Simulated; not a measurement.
**NbRh: 7 runs along one coordinate**

System: NbRh (2 atoms in the cell).
Method: DFT PBEsol, scalar-relativistic, plane waves, PAW, no spin polarisation.

The 7 runs differ only in the geometry, by a shift of atoms along one path in a fixed cell. The shift s is measured from run 4: Nb1 moves along the Cartesian direction (−0.51, −0.51, −0.69). The structure derives from an entry of the Crystallography Open Database.

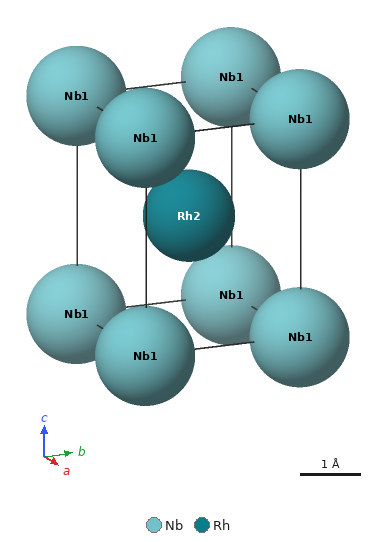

Figure 1. The structure of run 4 (spheres-only view of the cell of the calculation, seen slightly off an axis; atoms are numbered from 1 in the order of the input). An atom can appear more than once, as a periodic image.

**Input of run 4**
```yaml
crystal:
  lattice:
    - [2.842, 0.0, 0.0]
    - [0.0, 2.842, 0.0]
    - [0.0, 0.0, 3.809]
  atoms:
    - { symbol: Nb, position: [-0.0045147829, -0.0045147829, -0.0045147829] }
    - { symbol: Rh, position: [0.5, 0.5, 0.5] }
basis:
  ecutwfc: 420
kpoints:
  mp_grid: { grid: [16, 16, 12] }
hamiltonian:
  xc: pbesol
scf:
  occupations: { method: gaussian, width: 0.15 }
output:
  forces: true
  stress: true
  eigenvalues: true
```

Command:
```bash
dft run input.yaml --threads 1 --pin off --max-ram 2560MiB --backend cpu --events-out ev --progress --plain --runs-dir out
```

Run 6 differs from it as follows:
```diff
-    - { symbol: Nb, position: [-0.0045147829, -0.0045147829, -0.0045147829] }
+    - { symbol: Nb, position: [-0.0112869573, -0.0112869573, -0.0112869573] }
```

**Results, with one run withheld**

```csv
run,shift s of Nb1 (Å),"free energy per atom, from the lowest run given (meV)",pressure (GPa),force along the path (eV/Å)
1,−0.1250,15.66,0.01,0.641
2,−0.0750,3.71,−0.56,0.317
3,−0.0125,0.00,−0.74,−0.079
4,0.0000,0.74,−0.70,−0.158
5,0.0125,1.98,−0.64,−0.237
6,0.0375,?,?,?
7,0.0625,11.91,−0.17,−0.559
```

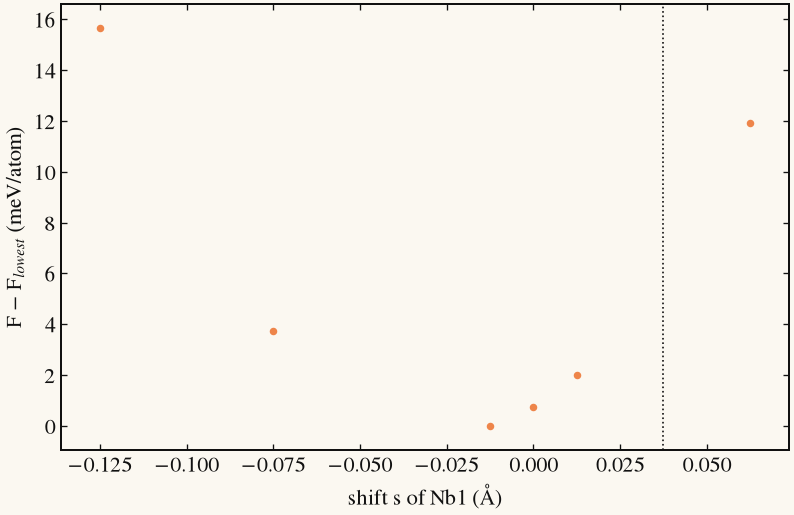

Figure 2. Free energy per atom of the runs given; the dotted line marks run 6.

Fit the runs given and predict run 6.

A cubic polynomial in the coordinate, fitted to the 6 runs given, misses them by at most 0.01 meV per atom. With x = s + 0.0229, it reads F = −0.24983 + 6.8852 x + 1589.8 x² − 37.488 x³ (meV per atom). At run 6 it gives 5.96 meV per atom, and the run itself gives 5.94. The slope of the fit gives a force −dF/ds of −0.397 eV/Å along the path (summed over the atoms that move), and the printed forces give −0.397 eV/Å. The fit has its minimum at s = −0.0251 Å.

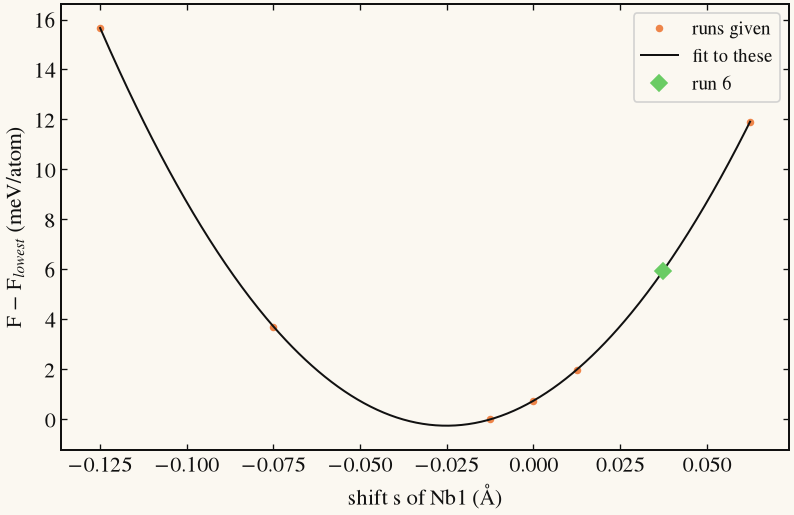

Figure 3. The fit and the withheld run.

**Output, shortened to warnings, some set-up lines, iterations and results (run 6)**
```
Basis set: ecut = 420 eV, 617 PW (Γ), exchange–correlation on 40×40×54 points (8 copies of the dense FFT grid, shifted against one another)
Symmetry: 2 space group operations
k-points: 826 of 3072 (time reversal used)
Initial density: superposition of atomic densities (neutral atoms: chi_scale 0, normalization atom), corrected by the library's trained network
[...]
SCF iter   1: F=—  HF=-10835.046589 eV  |F-HF|=—  |Δ(HF+E_count)|=         —  Δρ=5.82e-3  dr2=8.27e-3  ethr=1.77e-3  ⟨swp⟩=4.3  Hψ=62139  notcnv=0
SCF iter   2: F=—  HF=-10835.046923 eV  |F-HF|=—  |Δ(HF+E_count)|=   3.33e-4  Δρ=3.59e-3  dr2=5.36e-3  ethr=2.76e-5  ⟨swp⟩=2.1  Hψ=26735  notcnv=0
SCF iter   3: F=—  HF=-10835.045965 eV  |F-HF|=—  |Δ(HF+E_count)|=   9.57e-4  Δρ=5.25e-4  dr2=7.98e-5  ethr=1.79e-5  ⟨swp⟩=2.3  Hψ=20872  notcnv=0
SCF iter   4: F=—  HF=-10835.045963 eV  |F-HF|=—  |Δ(HF+E_count)|=   1.93e-6  Δρ=1.48e-4  dr2=1.01e-5  ethr=2.66e-7  ⟨swp⟩=2.5  Hψ=25625  notcnv=0
SCF iter   5: F=—  HF=-10835.045962 eV  |F-HF|=—  |Δ(HF+E_count)|=   1.55e-6  Δρ=3.66e-5  dr2=5.02e-7  ethr=3.37e-8  ⟨swp⟩=2.1  Hψ=21148  notcnv=0
SCF iter   6: F=—  HF=-10835.045962 eV  |F-HF|=—  |Δ(HF+E_count)|=   8.73e-8  Δρ=1.52e-5  dr2=1.28e-7  ethr=3.33e-10  ⟨swp⟩=5.3  Hψ=67778  notcnv=0
SCF iter   7: F=-10835.045961 eV  HF=-10835.045961 eV  |F-HF|=6.15e-10  |Δ(HF+E_count)|=   3.49e-8  Δρ=3.52e-6  dr2=1.60e-9  ethr=3.33e-10  ⟨swp⟩=4.0  Hψ=49698  notcnv=0
SCF 1 converged in 7 iterations: F = -10835.045961 eV  dr2 = 1.60e-9
SCF converged after 7 iterations
Free energy (F): -10835.045961 eV
Harris-Foulkes:  -10835.045961 eV  (|F-HF|=6.15e-10)
Internal energy: -10835.026267 eV  (E = F + TS)
E sigma→0 (E₀):  -10835.036114 eV
Entropy (-TS):   -0.019694 eV (-9.847 meV/atom)
Fermi energy:    20.540255 eV
--- Per-component energies (eV) ---
  E_band       = -152.365444
  E_kinetic    = 970.066042
  E_local      = -2370.999864  (includes V_loc(G=0)·N_el)
  E_nonlocal   = 476.824483
  E_hartree    = 822.094173
  E_xc         = -396.244263
  E_vxc        = -491.984241  (∫ρ·V_xc dr)
  E_paw        = -6541.429891  (= ΣΔE_a)
  E_vpaw       = -380.461499  (= ΣTr[D̂ρ^β])
  E_aug_tail   = 0.000829  (compensation charges beyond the density's cutoff)
  E_ewald      = -3795.802686
  E_core_change = 0.464909  (= ΣΔE_core)
  E_smearing   = -0.019694  (= −TS)
  E_closure    = 0.000000  (closes the sum)
  Σ components = -10835.045961   (vs F -10835.045961, Δ=0.00e0)
--- Forces (eV/Å), atoms counted from 1 ---
  atom   1  Nb     0.13886560     0.13886560     0.36982944
  atom   2  Rh    -0.13886680    -0.13886680    -0.36985500
  max |Σ_I F_I| component: 2.56e-5 eV/Å
--- Stress (GPa, compression-positive) ---
       -1.034622       0.006663       0.175663
        0.006663      -1.034622       0.175663
        0.175663       0.175663       0.709933
  P = ⅓ Tr σ = -0.4531 GPa (-4.531 kbar)
```

Run times: 7 timed runs behind this (PBEsol single point; inputs of 2 atoms) needed 39 to 48 s of wall time each (median 47 s), on one thread of Arm Neoverse V1. The hosts were shared, and the program was a development build.
